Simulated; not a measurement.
YMg

Input file:

```
crystal:
  lattice:
    - [3.8031347584, 0.0, 0.0]
    - [0.0, 3.8031347584, 0.0]
    - [0.0, 0.0, 3.8031347584]
  atoms:
    - { symbol: "Y", position: [0.5, 0.5, 0.5] }
    - { symbol: Mg, position: [0.0, 0.0, 0.0] }
basis:
  ecutwfc: 420
kpoints:
  mp_grid: { grid: [12, 12, 12] }
  band_path:
    path:
      - [[0.0, 0.0, 0.0], [0.0, 0.5, 0.0], [0.5, 0.5, 0.0], [0.0, 0.0, 0.0], [0.5, 0.5, 0.5], [0.0, 0.5, 0.0]]
      - [[0.5, 0.5, 0.5], [0.5, 0.5, 0.0]]
    npoints: 10
hamiltonian:
  xc: pbe
scf:
  occupations: { method: gaussian, width: 0.1 }
output:
  forces: true
  stress: true
  eigenvalues: true
  populations: true
  dos: { projected: true, de: 0.02 }
  bader: false
  write_density: true
  write_potential: true
  elf: true
  volumetric_format: npy
magnetization:
  noncollinear: true
  spin_orbit: true
```

Command:

```sh
dft run input.yaml --threads 1 --pin off --max-ram 2560MiB --backend cpu --events-out ev --progress --plain --runs-dir out
```

Below, planes, directions and counts refer to the conventional cell (a = 3.80 Å, b = 3.80 Å, c = 3.80 Å, α = 90.00°, β = 90.00°, γ = 90.00°).

Space group Pm-3m.

These are results of DFT PBE, spin-orbit coupling, plane waves, PAW, not measurements.

Core electrons are frozen (PAW), and the valence fields are smoothed inside the atomic spheres.

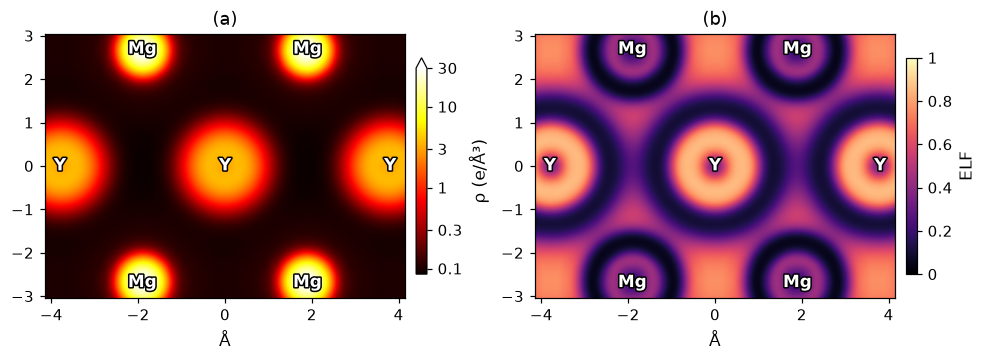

Figure 1. (a) valence charge density (pseudo); (b) ELF on the (011) plane of the conventional cell.

What does the map show?

Answer.
- The section cuts through Y and Mg sites.
- Y–Mg (3.29 Å): the density is about 0.1 e/Å³ at the midpoint; the ELF is about 0.25 at the midpoint (no shared electron pair shows on this line).
- Between the atoms the lowest density in this plane is 0.09 e/Å³.
- The features right at Y lie inside the PAW spheres, where the map follows smoothed inner orbitals and isn't to be read closely.

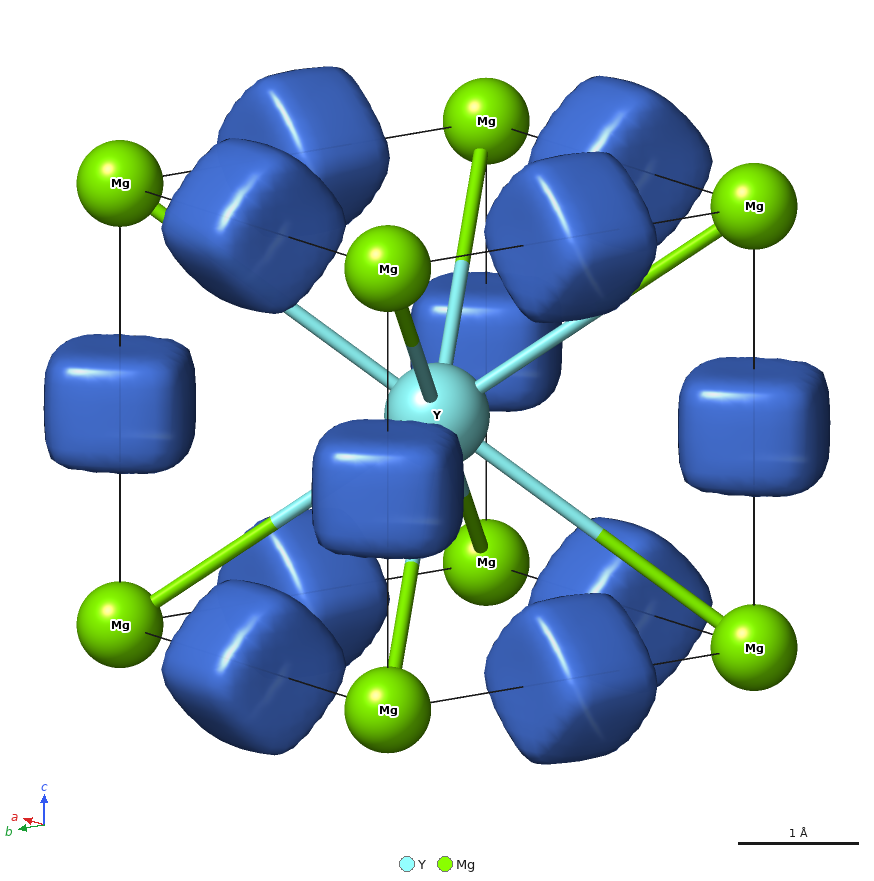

Figure 2. Isosurface of the electron localisation function at 0.65 (blue), seen at an oblique angle. Core shells and regions of very low density are left out. Sticks mark near contacts.

Describe the localisation domains.

Answer. The ELF exceeds this value in three pockets between the atoms, centred on no nucleus (multi-centre or interstitial), counted in one cell of 2 atoms. Any copies at cell faces, edges or corners count once.

Metal or insulator at this level of theory?

Answer. It has no gap at the Fermi level at this level of theory.

Cost: the PBE single point with spin-orbit coupling behind this (2 atoms in its input) took 40 s of wall time on one thread of Arm Neoverse V1. The host was shared, so the time is rough. The program was a development build.
